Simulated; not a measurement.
```xyz
12
Lattice="5.0807 0.0000 0.0000 0.0000 5.0807 0.0000 0.0000 0.0000 5.0807" Properties=species:S:1:pos:R:3 pbc="T T T"
Hf    0.0000    0.0000    0.0000
Hf    2.5403    2.5403    0.0000
Hf    2.5403    0.0000    2.5403
Hf    0.0000    2.5403    2.5403
O     3.8105    1.2702    1.2702
O     1.2702    3.8105    1.2702
O     1.2702    1.2702    3.8105
O     3.8105    3.8105    3.8105
O     1.2702    1.2702    1.2702
O     3.8105    3.8105    1.2702
O     3.8105    1.2702    3.8105
O     1.2702    3.8105    3.8105
```

Space group Fm-3m; computed pressure about −3 GPa in this cell.

Method: Kohn-Sham DFT of a periodic cell, r2SCAN, built-in PAW.

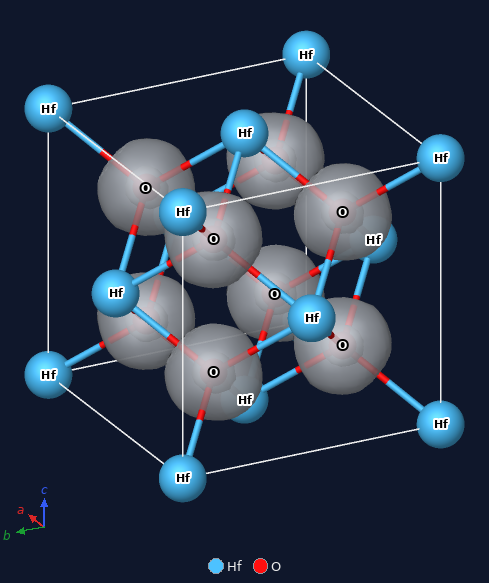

HfO$_{2}$. Isosurface of the electron localisation function at 0.7 (grey), seen at an oblique angle. Core shells and regions of very low density are left out. Sticks mark near contacts.

Core electrons are frozen (PAW), and the valence fields are smoothed inside the atomic spheres.

### Where are the electrons localised?

The ELF exceeds this value in eight regions wrapped around O (the valence shell of each), counted in one cell of 12 atoms. Any copies at cell faces, edges or corners count once.

Values along the shortest contacts:
Hf–O (2.20 Å): the ELF peaks at about 0.85 in the valence shell of O, 0.7 Å from its nucleus, and drops to about 0.15 between the two atoms (no shared electron pair shows on this line).

### Does the calculation give a band gap?

It is gapped, with a Kohn–Sham gap of 4.4 eV on the k-point mesh (the band edges may lie off the mesh, which would make the gap smaller).

The r2SCAN single point behind this (3 atoms in its input) needed 4.7 s of wall time on 2 threads of Arm Neoverse N1, with a peak memory of 0.41 GiB. The command was `dft run input.yaml --threads 2 --pin off --max-ram 5632MiB --backend cpu --events-out ev --progress --plain --runs-dir out`. The host was shared with other jobs. The program was a development build.
